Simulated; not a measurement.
CoSbS (space group Pmn2_1, No. 31): the geometry relaxed with the program, DFT, PAW plane waves, r2scan.

```
Co Sb S
1.0
     3.62049    0.00000    0.00000
     0.00000    4.84854    0.00000
     0.00000    0.00000    5.81718
Co Sb S
2 2 2
Direct
  0.00000 0.28019 0.99935
  0.50000 0.71981 0.49935
  0.00000 0.03669 0.37323
  0.50000 0.96331 0.87323
  0.00000 0.45675 0.63512
  0.50000 0.54325 0.13512
```

Bonds are taken as Co–S below 2.6 Å, Co–Sb below 2.8 Å and S–Sb below 2.9 Å. The graph is simplified in the usual way: terminal and isolated atoms are pruned, two-connected atoms become edges.

What net does this leave?

The result is a binodal (4,6)-connected, three-periodic net: Sb and S are 4-connected nodes; Co is a 6-connected node, in the ratio 2:1. It is a single net, without interpenetration.

| node | links | point symbol | coordination sequence |
| --- | --- | --- | --- |
| Sb and S | 4 | 4·5⁵ | 4 17 34 64 93 153 181 262 298 422 |
| Co | 6 | 4²·5⁸·6²·8³ | 6 16 40 60 106 134 206 236 340 368 |

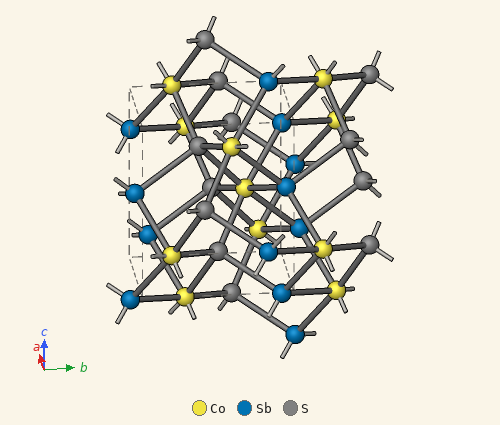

Nodes are coloured by element. Short stubs are edges that leave the cut-out.

Timing: the run behind this (6 atoms in its input) took 3.4 min on 2 threads of Arm Neoverse V1. Command: `dft run input.yaml --threads 2 --pin off --max-ram 4096MiB --backend cpu --events-out ev --progress --plain --runs-dir out`. The host was shared with other jobs. The program was a development build.
